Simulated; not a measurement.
**Run report: CoSi$_{2}$, geometry relaxation (part 2 of 2)**

CoSi$_{2}$ (slab, 12 atoms in the cell); DFT PBEsol, scalar-relativistic, plane waves, PAW, no spin polarisation; cutoff 420 eV, 8×6×1 k-mesh, Gaussian smearing of 0.1 eV. The structure derives from an entry of the Crystallography Open Database. The input holds or restrains some coordinates. Forces given for the steps count only the free coordinates. It belongs to a series of runs on one base structure; here: clean slab, lower half held.

Geometry of the input (Å; fractional positions):
```
3.7565  0.0000  0.0000
0.0000  5.3125  0.0000
0.0000  0.0000  22.6348
Co 0.5000  0.5000  0.3755
Si 0.0000  0.7500  0.3755
Si 0.0000  0.2500  0.3755
Co 0.0000  0.0000  0.4585
Si 0.5000  0.2500  0.4585
Si 0.5000  0.7500  0.4585
Co 0.5000  0.5000  0.5415
Si 0.0000  0.7500  0.5415
Si 0.0000  0.2500  0.5415
Co 0.0000  0.0000  0.6245
Si 0.5000  0.2500  0.6245
Si 0.5000  0.7500  0.6245
```

```
WARN: The input density's exchange-correlation potential varies sharply where the density is thin. Do not read a vacuum level from v_tot or v_xc, or from such a field of the output density. On a cell that repeats whose density bears no net charge and no dipole along the vacuum's axis use v_es (v_loc + v_h of the components); under efield.dipole_correction with no amplitude use v_es + v_field, which holds any external_charges[].barrier, or the levels of the report's work_function block, which leave it out; under a non-zero efield.amplitude the vacuum is tilted and has no level; on a cell that repeats and bears such a dipole with no correction it is tilted too, and efield.dipole_correction with no amplitude gives each side of its ramp a level where efield: is served; in a cell that repeats whose density bears a net charge (total_charge, or a fill off its count) it is curved and has none; of a slab under crystal.periodic whose density bears no net charge use v_es, which has a level on each side, short of where the two are joined; of another it falls or rises all the way out and has none; of a slab beside external_charges read slab_vacuum_level instead, which it has where they leave it neutral. The grid or the basis barely resolves most such structure, and the values can differ between equally converged runs; as a rule a tighter scf.convergence.dr2_threshold does not remove it. Where the density itself ripples (under the LDA too) a higher basis.ecutwfc lessens it. The files hold the spikes' plane waves up to the density's cutoff. Files: v_tot and the like, and their columns of v_z.tsv (output.write_potential); v_xc and the like, and their columns of v_comp_z.tsv (output.write_potential_components); where files of the output density stand in their place, no point of their own thin density is over the threshold below, and this is of outcome.potential() and, of a run that writes arrays (npy), the arrays of these names. Measured: with its Gaussian average of σ = 0.25 Å subtracted twice, the exchange-correlation potential is over 0.1 eV at 3092 of the grid points where the equally averaged density (valence and model cores) is under 1e-3 e/Å³, and 0.216 eV at the most among them, at an averaged density of 3.7e-7 e/Å³. See output.write_potential in the manual, Limitations
SCF converged after 6 iterations
Free energy (F): -25345.900832 eV
Harris-Foulkes:  -25345.900832 eV  (|F-HF|=4.25e-7)
Internal energy: -25345.863386 eV  (E = F + TS)
E sigma→0 (E₀):  -25345.882109 eV
Entropy (-TS):   -0.037447 eV (-3.121 meV/atom)
Fermi energy:    1.069658 eV
Dipole field:    D = 0.000851 V/Å  (p = 0.002125 e·Å, saw-weighted, corrected)
Work function:   Φ+ = 5.0071 eV   Φ− = 5.0264 eV
Levels:          The Fermi level and band energies are counted from a zero that moves with the ramp; work functions are not
--- Per-component energies (eV) ---
  E_band       = -2294.234487
  E_kinetic    = 2177.668366
  E_local      = -94178.364344  (includes V_loc(G=0)·N_el)
  E_nonlocal   = 2023.469910
  E_hartree    = 45438.459075
  E_xc         = -1080.166704
  E_vxc        = -1208.385706  (∫ρ·V_xc dr)
  E_paw        = -9928.831028  (= ΣΔE_a)
  E_vpaw       = -1985.534030  (= ΣTr[D̂ρ^β])
  E_aug_tail   = 0.000313  (compensation charges beyond the density's cutoff)
  E_efield     = 0.000001  (sawtooth field / dipole correction)
  E_vefield    = 0.000146  (∫n·V_field dr)
  E_ewald      = 30200.894863
  E_core_change = 1.006162  (= ΣΔE_core)
  E_smearing   = -0.037447  (= −TS)
  E_closure    = 0.000000  (closes the sum)
  Σ components = -25345.900832   (vs F -25345.900832, Δ=0.00e0)
--- Forces (eV/Å), atoms counted from 1 ---
  atom   1  Co     0.00000000     0.00000000    -0.12009971
  atom   2  Si     0.00000000     0.03412087     0.33299438
  atom   3  Si     0.00000000    -0.03412087     0.33299438
  atom   4  Co     0.00000000     0.00000000     0.22453145
  atom   5  Si     0.00000000     0.06125281    -0.38321435
  atom   6  Si     0.00000000    -0.06125281    -0.38321435
  atom   7  Co     0.00000000     0.00000000     0.00062977
  atom   8  Si     0.00000000    -0.00182292    -0.00401639
  atom   9  Si     0.00000000     0.00182292    -0.00401639
  atom  10  Co     0.00000000     0.00000000     0.00652497
  atom  11  Si     0.00000000    -0.00686060    -0.00151645
  atom  12  Si     0.00000000     0.00686060    -0.00151645
  max |Σ_I F_I| component: 8.09e-5 eV/Å
--- Band table (eV; the first three rows and the last of 20) ---
  k-point 0: bands = ["-93.4682", "-93.4075", "-93.2405", "-93.1835", "-57.0031", "-56.9332", "-56.9136", "-56.8684", "-56.8542", "-56.8214", "-56.7609", "-56.7200", "-56.6928", "-56.6741", "-56.6180", "-56.5572", "-11.7268", "-10.2566", "-8.0173", "-7.6288", "-6.4293", "-6.0586", "-5.7212", "-4.5725", "-4.5274", "-3.3265", "-3.0286", "-2.8457", "-2.4076", "-2.1894", "-2.1143", "-1.9026", "-1.8444", "-1.4914", "-1.3527", "-1.1960", "-1.1789", "-1.1087", "-1.0066", "-0.7621", "-0.6078", "-0.4278", "-0.2360", "-0.0686", "0.0085", "0.0237", "0.0340", "0.2841", "0.7769", "1.4335", "2.4487", "2.6963", "3.1616", "3.7098", "3.8587", "4.2225", "4.3520", "4.7053", "4.7243", "4.9714", "5.2547", "5.3128"]
  k-point 1: bands = ["-93.4682", "-93.4075", "-93.2405", "-93.1835", "-57.0031", "-56.9332", "-56.9136", "-56.8684", "-56.8542", "-56.8214", "-56.7609", "-56.7200", "-56.6928", "-56.6741", "-56.6180", "-56.5572", "-11.5852", "-10.1226", "-8.4184", "-7.9372", "-7.0402", "-5.8686", "-5.1100", "-4.8522", "-3.8659", "-3.4049", "-3.0380", "-2.8629", "-2.5392", "-2.1609", "-2.1229", "-1.9616", "-1.8238", "-1.3595", "-1.1356", "-1.1109", "-1.0926", "-1.0821", "-0.8248", "-0.7884", "-0.4667", "-0.3815", "-0.2507", "-0.2288", "0.0386", "0.1364", "0.1546", "0.7597", "0.7785", "1.1449", "2.2739", "3.1255", "3.1945", "3.2064", "3.2891", "3.4725", "3.9378", "4.8206", "4.9249", "4.9549", "5.5333", "5.6517"]
  k-point 2: bands = ["-93.4682", "-93.4075", "-93.2405", "-93.1835", "-57.0031", "-56.9332", "-56.9136", "-56.8684", "-56.8542", "-56.8214", "-56.7609", "-56.7200", "-56.6928", "-56.6741", "-56.6180", "-56.5572", "-11.1634", "-9.7255", "-9.5320", "-8.2646", "-7.3486", "-6.0389", "-5.4491", "-4.1935", "-3.4140", "-2.9839", "-2.8936", "-2.7517", "-2.7122", "-2.2010", "-2.0833", "-2.0426", "-1.6335", "-1.3360", "-0.9990", "-0.9140", "-0.8877", "-0.8394", "-0.7116", "-0.6299", "-0.4411", "-0.4305", "-0.3045", "0.0472", "0.2208", "0.4419", "0.6361", "0.8319", "0.8612", "1.4471", "1.8001", "2.0295", "2.2437", "2.8375", "3.2256", "3.6690", "4.1030", "4.6917", "4.7881", "4.9281", "5.0719", "5.1665"]
  k-point 19: bands = ["-93.4682", "-93.4075", "-93.2405", "-93.1834", "-57.0029", "-56.9331", "-56.9134", "-56.8684", "-56.8557", "-56.8229", "-56.7624", "-56.7198", "-56.6943", "-56.6739", "-56.6179", "-56.5572", "-8.3900", "-8.3511", "-7.9249", "-7.8755", "-7.0447", "-7.0367", "-7.0210", "-6.9404", "-4.0112", "-3.9522", "-3.8378", "-3.7666", "-2.3617", "-2.3443", "-2.2582", "-2.1982", "-1.5167", "-1.4862", "-1.2970", "-1.2722", "-0.9716", "-0.8842", "-0.7344", "-0.7012", "-0.6638", "-0.6535", "-0.5064", "-0.4620", "-0.0873", "-0.0385", "0.3600", "0.3912", "0.4747", "0.6523", "0.9027", "0.9483", "2.6497", "2.6851", "3.1165", "3.1709", "4.3521", "4.3895", "4.7931", "4.8023", "4.8157", "4.9328"]
--- Relaxed structure (4 steps of the walk, 4 accepted, 0 SCFs on fresh bases) ---
  F+E_penalty+E_count = -25345.90083241 eV   max|allowed force component| = 6.861e-3 eV/Å
  atoms:
    - { symbol: Co, position: [0.5, 0.5, 0.3755285189] }
    - { symbol: Si, position: [0.0, 0.7500000000000001, 0.3755285189] }
    - { symbol: Si, position: [0.0, 0.25, 0.3755285189] }
    - { symbol: Co, position: [0.0, 0.0, 0.4585095063] }
    - { symbol: Si, position: [0.5, 0.25, 0.4585095063] }
    - { symbol: Si, position: [0.5, 0.7500000000000001, 0.4585095063] }
    - { symbol: Co, position: [0.5, 0.5, 0.5407830771306609] }
    - { symbol: Si, position: [-2.0027001262853848e-37, 0.7520075772392811, 0.5425426702092117] }
    - { symbol: Si, position: [0.0, 0.2479924227607191, 0.5425426702092117] }
    - { symbol: Co, position: [0.0, 0.0, 0.6252710869819535] }
    - { symbol: Si, position: [0.5, 0.24931895769555898, 0.622289727122477] }
    - { symbol: Si, position: [0.5, 0.7506810423044411, 0.622289727122477] }
```

Trajectory as extended XYZ (Å, eV, eV/Å), 4 frames, from step=1 to step=4:
```
12
Lattice="3.7565 0.0000 0.0000 0.0000 5.3125 0.0000 0.0000 0.0000 22.6348" Properties=species:S:1:pos:R:3:forces:R:3 step=1 energy=-25345.87470
Co    1.8783    2.6563    8.5000    0.0000   0.0000  -0.0743
Si    0.0000    3.9844    8.5000    0.0000   0.0349   0.3028
Si    0.0000    1.3281    8.5000    0.0000  -0.0349   0.3028
Co    0.0000    0.0000   10.3783    0.0000   0.0000   0.1222
Si    1.8783    1.3281   10.3783    0.0000   0.0902  -0.3240
Si    1.8783    3.9844   10.3783    0.0000  -0.0902  -0.3240
Co    1.8783    2.6563   12.2565    0.0000   0.0000  -0.1221
Si    0.0000    3.9844   12.2565    0.0000   0.0902   0.3241
Si    0.0000    1.3281   12.2565    0.0000  -0.0902   0.3241
Co    0.0000    0.0000   14.1348    0.0000   0.0000   0.0742
Si    1.8783    1.3281   14.1348    0.0000   0.0349  -0.3028
Si    1.8783    3.9844   14.1348    0.0000  -0.0349  -0.3028
12
Lattice="3.7565 0.0000 0.0000 0.0000 5.3125 0.0000 0.0000 0.0000 22.6348" Properties=species:S:1:pos:R:3:forces:R:3 step=2 energy=-25345.89389
Co    1.8783    2.6563    8.5000    0.0000   0.0000  -0.1009
Si    0.0000    3.9844    8.5000    0.0000   0.0325   0.3180
Si    0.0000    1.3281    8.5000    0.0000  -0.0325   0.3180
Co    0.0000    0.0000   10.3783    0.0000   0.0000   0.1661
Si    1.8783    1.3281   10.3783    0.0000   0.0674  -0.3646
Si    1.8783    3.9844   10.3783    0.0000  -0.0674  -0.3646
Co    1.8783    2.6563   12.2443    0.0000   0.0000  -0.0091
Si    0.0000    3.9886   12.2676    0.0000   0.0603   0.1713
Si    0.0000    1.3239   12.2676    0.0000  -0.0603   0.1713
Co    0.0000    0.0000   14.1435    0.0000   0.0000   0.0312
Si    1.8783    1.3267   14.1098    0.0000   0.0266  -0.1694
Si    1.8783    3.9858   14.1098    0.0000  -0.0266  -0.1694
12
Lattice="3.7565 0.0000 0.0000 0.0000 5.3125 0.0000 0.0000 0.0000 22.6348" Properties=species:S:1:pos:R:3:forces:R:3 step=3 energy=-25345.90072
Co    1.8783    2.6563    8.5000    0.0000   0.0000  -0.1247
Si    0.0000    3.9844    8.5000    0.0000   0.0328   0.3340
Si    0.0000    1.3281    8.5000    0.0000  -0.0328   0.3340
Co    0.0000    0.0000   10.3783    0.0000   0.0000   0.2259
Si    1.8783    1.3281   10.3783    0.0000   0.0548  -0.3948
Si    1.8783    3.9844   10.3783    0.0000  -0.0548  -0.3948
Co    1.8783    2.6563   12.2369    0.0000   0.0000   0.0435
Si    0.0000    3.9952   12.2811    0.0000  -0.0003  -0.0140
Si    0.0000    1.3173   12.2811    0.0000   0.0003  -0.0140
Co    0.0000    0.0000   14.1542    0.0000   0.0000  -0.0114
Si    1.8783    1.3251   14.0836    0.0000  -0.0033   0.0079
Si    1.8783    3.9874   14.0836    0.0000   0.0033   0.0079
12
Lattice="3.7565 0.0000 0.0000 0.0000 5.3125 0.0000 0.0000 0.0000 22.6348" Properties=species:S:1:pos:R:3:forces:R:3 step=4 energy=-25345.90083
Co    1.8783    2.6563    8.5000    0.0000   0.0000  -0.1201
Si    0.0000    3.9844    8.5000    0.0000   0.0341   0.3330
Si    0.0000    1.3281    8.5000    0.0000  -0.0341   0.3330
Co    0.0000    0.0000   10.3783    0.0000   0.0000   0.2245
Si    1.8783    1.3281   10.3783    0.0000   0.0613  -0.3832
Si    1.8783    3.9844   10.3783    0.0000  -0.0613  -0.3832
Co    1.8783    2.6563   12.2405    0.0000   0.0000   0.0006
Si    0.0000    3.9950   12.2803    0.0000  -0.0018  -0.0040
Si    0.0000    1.3175   12.2803    0.0000   0.0018  -0.0040
Co    0.0000    0.0000   14.1529    0.0000   0.0000   0.0065
Si    1.8783    1.3245   14.0854    0.0000  -0.0069  -0.0015
Si    1.8783    3.9880   14.0854    0.0000   0.0069  -0.0015
```

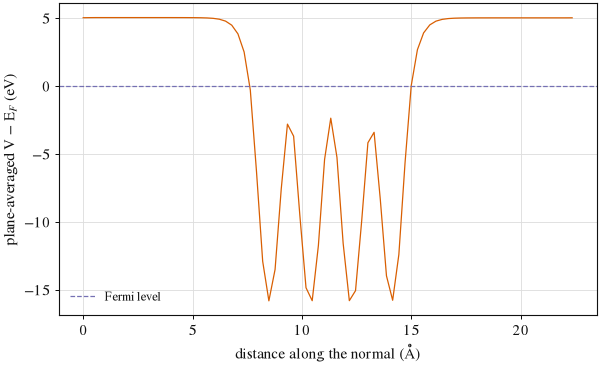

Figure 1. Plane average of the electrostatic potential energy of an electron across the cell, from the Fermi level. The vacuum level lies 5.01 eV above the Fermi level.

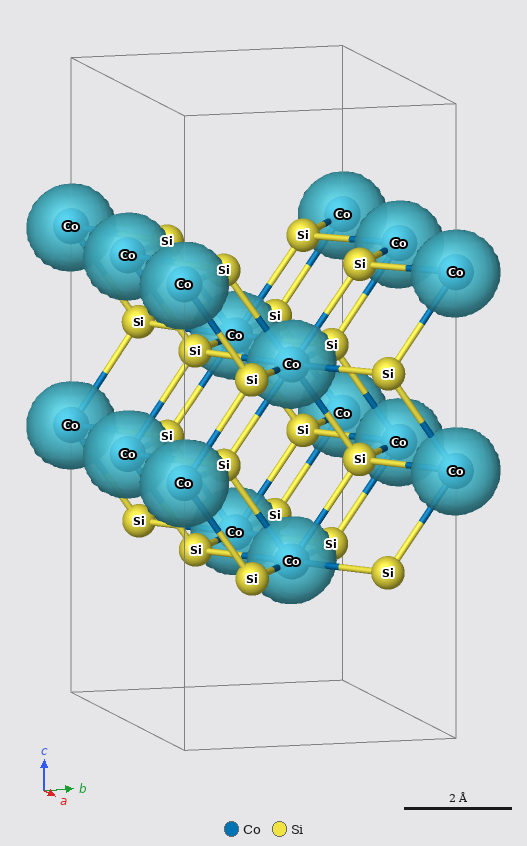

Figure 2. Isosurface of the valence charge density (pseudo) at 1 e/Å³ (cyan), seen slightly off an axis. Sticks mark near contacts. At this value the density breaks into separate islands; it holds about 55 % of the electrons treated as valence (semicore included). It is pinched off along the Co–Si (2.28 Å) contacts. On the grid the lowest density along these lines, outside the cores, is 0.49 e/Å³ (Co–Si, 2.28 Å). The fields are those of the smooth PAW valence density.

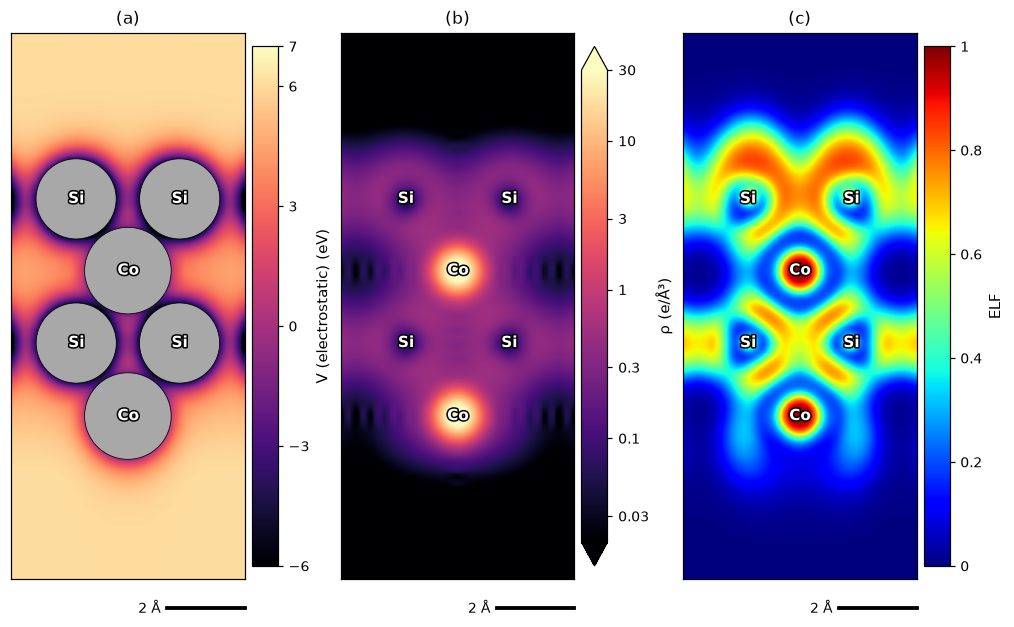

Figure 3. (a) electrostatic potential energy of an electron; (b) valence electron density; (c) electron localisation function on the (100) plane of the calculation cell, a cut from vacuum to vacuum. Grey discs, where drawn, cover atomic cores. The section cuts through Co and Si sites. Co–Si (2.28 Å): the density is about 0.52 e/Å³ at the midpoint; the ELF is about 0.50 at the midpoint. The density dies away to nearly zero in the vacuum. The strong features right at Co lie inside the PAW spheres (semicore, d or f shells) and say nothing about bonding.

Summary:

- outcome: converged under the restraints of the input
- electrons treated: 100
- free energy: −25345.9008 eV
- work function, top face: 5.01 eV
- work function, bottom face: 5.03 eV
- Fermi energy: 1.070 eV
- gap on the k-point mesh: none (metallic)
- final volume: 451.71 Å³
- work function (upper face): 5.01 eV
- largest force (length of the vector) at the end, held atoms and coordinates included: 0.388 eV/Å
- wall time: 62 s (CPU time 4.1 min)
- peak memory: 1.2 GiB

Notes:

The program warns: the exchange-correlation potential is rough where the density is thin. The run has no spin polarisation, so a magnetic state may lie lower.
